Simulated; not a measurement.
**Energy of Ti along a strain of the cell**

System: Ti (1 atom in the cell).
Method: DFT r2SCAN, scalar-relativistic, plane waves, PAW, no spin polarisation.

The 5 runs differ only in the geometry, by a strain of the cell at fixed fractional positions. Against run 3, the strain is εxx = η and εyy = η. The structure derives from an entry of the Crystallography Open Database.

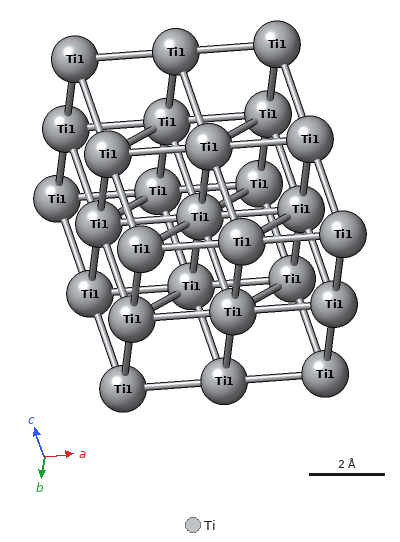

Figure 1. The structure of run 3 (ball-and-stick view of the cell of the calculation, repeated 2 × 2 × 2, seen at an oblique angle; atoms are numbered from 1 in the order of the input). An atom can appear more than once, as a periodic image.

### Input of run 3
```yaml
crystal:
  lattice:
    - [-1.641, 1.641, 1.616385]
    - [1.641, -1.641, 1.616385]
    - [1.641, 1.641, -1.616385]
  atoms:
    - { symbol: Ti, position: [0.0, 0.0, 0.0] }
basis:
  ecutwfc: 500
kpoints:
  mp_grid: { grid: [20, 20, 20] }
hamiltonian:
  xc: r2scan
scf:
  occupations: { method: gaussian, width: 0.15 }
output:
  forces: true
  stress: true
  eigenvalues: true
```

Command:
```bash
dft run input.yaml --threads 1 --pin off --max-ram 2560MiB --backend cpu --events-out ev --progress --plain --runs-dir out
```

Run 2 differs from it as follows:
```diff
-    - [-1.641, 1.641, 1.616385]
-    - [1.641, -1.641, 1.616385]
-    - [1.641, 1.641, -1.616385]
+    - [-1.616385, 1.616385, 1.616385]
+    - [1.616385, -1.616385, 1.616385]
+    - [1.616385, 1.616385, -1.616385]
```

### Results, with one run withheld

| run | strain parameter η (%) | free energy per atom, from the lowest run given (meV) | pressure (GPa) |
| --- | --- | --- | --- |
| 1 | −3.0000 | 14.15 | 5.95 |
| 2 | −1.5000 | ? | ? |
| 3 | 0.0000 | 0.00 | −1.24 |
| 4 | 1.5000 | 8.04 | −4.24 |
| 5 | 3.0000 | 24.84 | −6.91 |

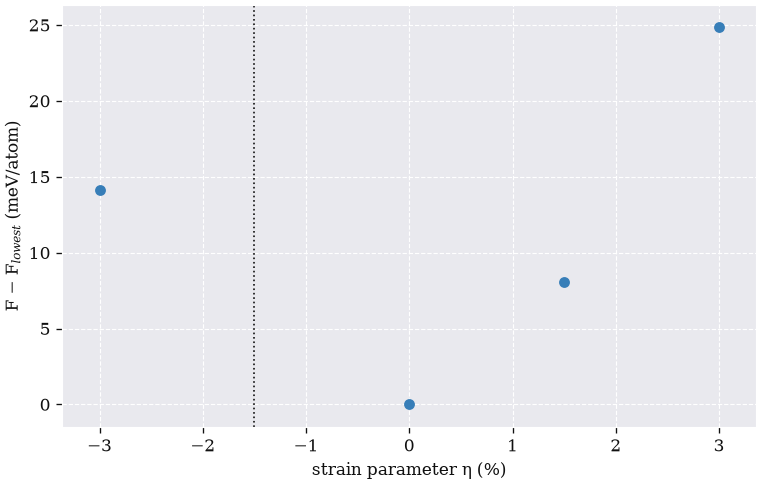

Figure 2. Free energy per atom of the runs given; the dotted line marks run 2.

Estimate the energy of run 2 from the others.

A quadratic polynomial in the coordinate, fitted to the 4 runs given, misses them by at most 0.29 meV per atom. With x = η − 0.3750, it reads F = 1.1944 + 3.4152 x + 2.1462 x² (meV per atom). At run 2 it gives 2.34 meV per atom, and the run itself gives 1.67. The fit has its minimum at η = −0.4206 %.

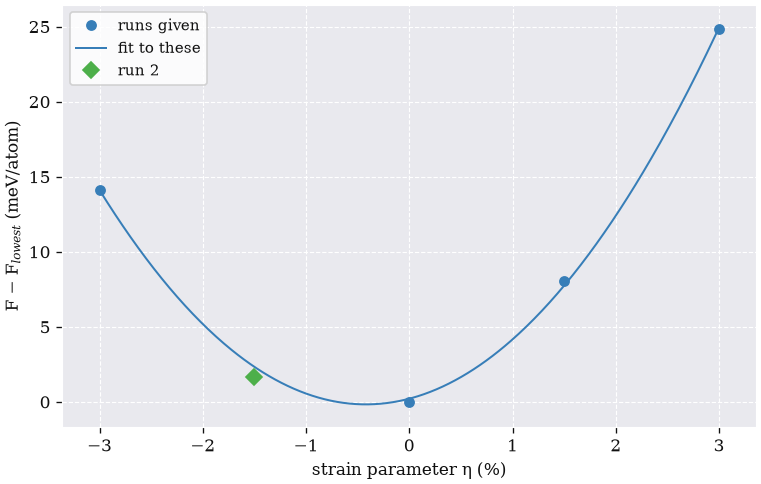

Figure 3. The fit and the withheld run.

### Output, shortened to warnings, some set-up lines, iterations and results (run 2)
```
Basis set: ecut = 500 eV, 429 PW (Γ), exchange–correlation on 96×96×96 points (64 copies of the dense FFT grid, shifted against one another)
Symmetry: 48 space group operations
k-points: 256 of 8000
Initial density: superposition of atomic densities (neutral atoms: chi_scale 0, normalization atom), corrected by the library's trained network
[...]
SCF iter   1: F=—  HF=-2504.219630 eV  |F-HF|=—  |Δ(HF+E_count)|=         —  Δρ=1.43e-2  dr2=2.92e-2  dr2_τ=7.46e-3  ethr=1.77e-3  ⟨swp⟩=4.6  Hψ=13840  notcnv=0
SCF iter   2: F=—  HF=-2504.243527 eV  |F-HF|=—  |Δ(HF+E_count)|=   2.39e-2  Δρ=4.52e-3  dr2=2.17e-3  dr2_τ=6.49e-4  ethr=2.44e-4  ⟨swp⟩=2.6  Hψ=6778  notcnv=0  defer=21
SCF iter   3: F=—  HF=-2504.243300 eV  |F-HF|=—  |Δ(HF+E_count)|=   2.27e-4  Δρ=1.97e-3  dr2=2.21e-4  dr2_τ=5.98e-5  ethr=1.81e-5  ⟨swp⟩=2.7  Hψ=4159  notcnv=0  defer=21
SCF iter   4: F=—  HF=-2504.243714 eV  |F-HF|=—  |Δ(HF+E_count)|=   4.15e-4  Δρ=2.93e-4  dr2=8.14e-6  dr2_τ=8.05e-7  ethr=1.84e-6  ⟨swp⟩=2.0  Hψ=3857  notcnv=0  defer=21
SCF iter   5: F=—  HF=-2504.243726 eV  |F-HF|=—  |Δ(HF+E_count)|=   1.12e-5  Δρ=5.84e-5  dr2=2.93e-7  dr2_τ=1.07e-8  ethr=6.78e-8  ⟨swp⟩=2.7  Hψ=3951  notcnv=0  defer=21
SCF iter   6: F=-2504.243726 eV  HF=-2504.243726 eV  |F-HF|=1.08e-9  |Δ(HF+E_count)|=   5.30e-7  Δρ=3.69e-6  dr2=8.69e-10  dr2_τ=1.02e-10  ethr=8.33e-10  ⟨swp⟩=5.3  Hψ=11355  …
SCF 1 converged in 6 iterations: F = -2504.243726 eV  dr2 = 8.69e-10
SCF converged after 6 iterations
Free energy (F): -2504.243726 eV
Harris-Foulkes:  -2504.243726 eV  (|F-HF|=1.08e-9)
Internal energy: -2504.219524 eV  (E = F + TS)
E sigma→0 (E₀):  -2504.231625 eV
Entropy (-TS):   -0.024202 eV (-24.202 meV/atom)
Fermi energy:    13.570742 eV
--- Per-component energies (eV) ---
  E_band       = -164.471005
  E_kinetic    = 273.307266
  E_local      = -794.561882  (includes V_loc(G=0)·N_el)
  E_nonlocal   = 7.649275
  E_hartree    = 326.725631
  E_xc         = -92.975240
  E_vxc        = -132.943373  (∫ρ·V_xc dr)
  E_paw        = -1056.980743  (= ΣΔE_a)
  E_vpaw       = -180.539143  (= ΣTr[D̂ρ^β])
  E_aug_tail   = 0.000088  (compensation charges beyond the density's cutoff)
  E_vtau       = 9.166186  (kinetic-family band-sum trace: ∫τ·v_τ [+ j·A + Jᵃ·Aᵃ] dr)
  E_ewald      = -1167.130463
  E_core_change = -0.253457  (= ΣΔE_core)
  E_smearing   = -0.024202  (= −TS)
  E_closure    = -0.000000  (closes the sum)
  Σ components = -2504.243726   (vs F -2504.243726, Δ=0.00e0)
--- Forces (eV/Å), atoms counted from 1 ---
  atom   1  Ti    -0.00000000     0.00000000     0.00000000
  max |Σ_I F_I| component: 6.78e-32 eV/Å
--- Stress (GPa, compression-positive) ---
        2.147642      -0.000000       0.000000
       -0.000000       2.147642      -0.000000
        0.000000       0.000000       2.147642
  P = ⅓ Tr σ = 2.1476 GPa (21.476 kbar)
```

Cost: 5 timed runs behind this (r2SCAN single point) took 4.5 to 11 s of wall time each (median 11 s), on one thread of AMD EPYC 7R43 (Zen 3). The hosts were shared, so the times are rough. The program was a development build.
